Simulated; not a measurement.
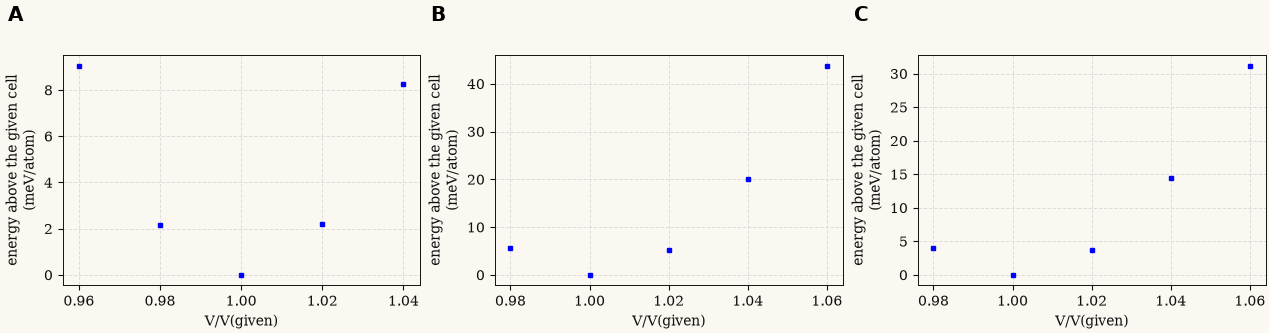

Each panel shows the energy above the given cell against V/V(given) for one of these solids: Th₂SbN₂, I4/mmm (No. 139), 22.5 Å³/atom; ThB₂Pt₂C, I4/mmm (No. 139), 13.2 Å³/atom; ThOs₂, Fd-3m (No. 227), 18.8 Å³/atom.

Computed with an electronic-structure code: plane-wave density functional theory, PAW datasets, Gaussian smearing 0.05 eV: equation of state, the given zero-pressure cell scaled in volume with shape and atoms relaxed (as far as symmetry leaves them free). Level: r2SCAN with rVV10, no spin polarisation. The state reached is without moments.

### Which panel belongs to which solid?

A is Th₂SbN₂ (energy above the given cell from 0.00 meV/atom to 9.05 meV/atom); B is ThOs₂ (energy above the given cell from 0.00 meV/atom to 43.78 meV/atom); C is ThB₂Pt₂C (energy above the given cell from 0.00 meV/atom to 31.18 meV/atom).

For Th₂SbN₂, limits of the calculation: no spin-orbit coupling, which matters for these elements.

For ThB₂Pt₂C, limits of the calculation: no spin-orbit coupling, which matters for these elements.

For ThOs₂, limits of the calculation: no spin-orbit coupling, which matters for these elements.

Run times: 15 of the runs behind this (inputs of 5 to 6 atoms) took 2.4 to 46 s of wall time each (median 15 s), on 8 threads of Arm Neoverse N1 or Arm Neoverse V2. Launch command: `dft run input.yaml --threads 8 --pin off --max-ram 12288MiB --backend cpu --events-out ev --progress --plain --runs-dir out`. The hosts were shared with other jobs. The program was a development build.
